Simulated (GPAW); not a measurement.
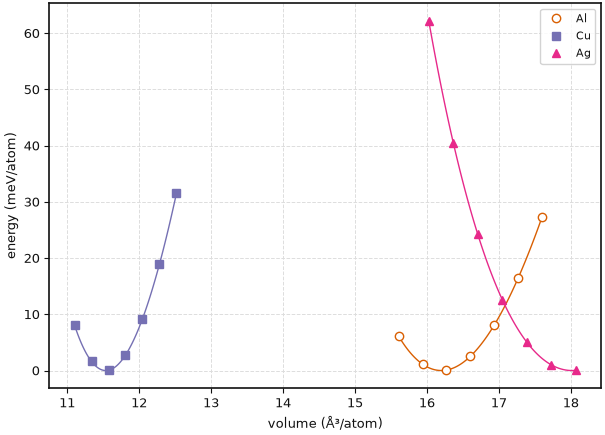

Caption: Energy against volume, with one curve for each element, for Ag, Al and Cu (all in space group Fm-3m (No. 225)).

Settings that differ: Al: k mesh 11×11×11; Cu: k mesh 13×13×13; Ag: k mesh 11×11×11.

The fitted equilibrium volumes, smallest first, are Cu 11.538, Al 16.200, Ag 18.018 Å³/atom. The fitted bulk moduli, smallest first, are Ag 67.1, Al 84.2, Cu 144.6 GPa.

Method: PAW DFT in plane waves, on a grid or in atomic orbitals, no spin polarisation; energies at scaled volumes of the given cell, shape and fractions fixed, counted from the fit's minimum, third-order Birch-Murnaghan fit (GPAW 26.7.0). Level: RPBE with D3.

occupations Fermi–Dirac; smearing width 0.05 eV; potentials GPAW PAW data sets (gpaw data 1.2.1); wave cutoff 600 eV.

Limits of the calculation: the fit and the printed pressures may not fully agree, or the minimum may lie near the end of the range (Ag).

Input of one of the runs behind the figure:
```
from ase import Atoms
from ase.calculators.mixing import SumCalculator
from ase.eos import EquationOfState
from ase.io import Trajectory
from ase.units import GPa
from dftd3.ase import DFTD3
from gpaw import GPAW, PW

atoms = Atoms(['Cu'],
              cell=[[0.0, 1.8075, 1.8075],
                    [1.8075, 0.0, 1.8075],
                    [1.8075, 1.8075, 0.0]],
              scaled_positions=[[0.0, 0.0, 0.0]],
              pbc=True)

traj = Trajectory('eos.traj', 'w')
volumes, energies = [], []
for x in [0.94, 0.96, 0.98, 1.0, 1.02, 1.04, 1.06]:
    a = atoms.copy()
    a.set_cell(atoms.cell * x**(1 / 3), scale_atoms=True)
    calc = GPAW(mode=PW(600),
                xc='RPBE',
                kpts={'size': (13, 13, 13), 'gamma': True},
                occupations={'name': 'fermi-dirac', 'width': 0.05},
                nbands=14,
                convergence={'density': 1e-05, 'energy': 1e-05},
                maxiter=150,
                txt=f'eos-{x:.2f}.txt')
    a.calc = SumCalculator([calc, DFTD3(method='rpbe', damping='d3zero')])
    energies.append(a.get_potential_energy())
    volumes.append(a.get_volume())
    p = -a.get_stress()[:3].mean() / GPa
    calc.write(f'eos-{x:.2f}.gpw')
    traj.write(a)
    print(f'{x:.2f} {volumes[-1]:10.4f} A^3 {energies[-1]:14.6f} eV {p:9.3f} GPa', flush=True)

v0, e0, B = EquationOfState(volumes, energies, eos='birchmurnaghan').fit()
print(f'V0 = {v0:.4f} A^3, E0 = {e0:.6f} eV, B0 = {B / GPa:.2f} GPa')
```

Launched with:
```bash
OMP_NUM_THREADS=1 python run.py
```

Cost: 3 timed runs behind this (RPBE+D3 equation of state) took 27 to 90 s of wall time each, on one thread of AMD EPYC 9B45 (Zen 5) or Arm Neoverse V1. The hosts were shared, so the times are rough.
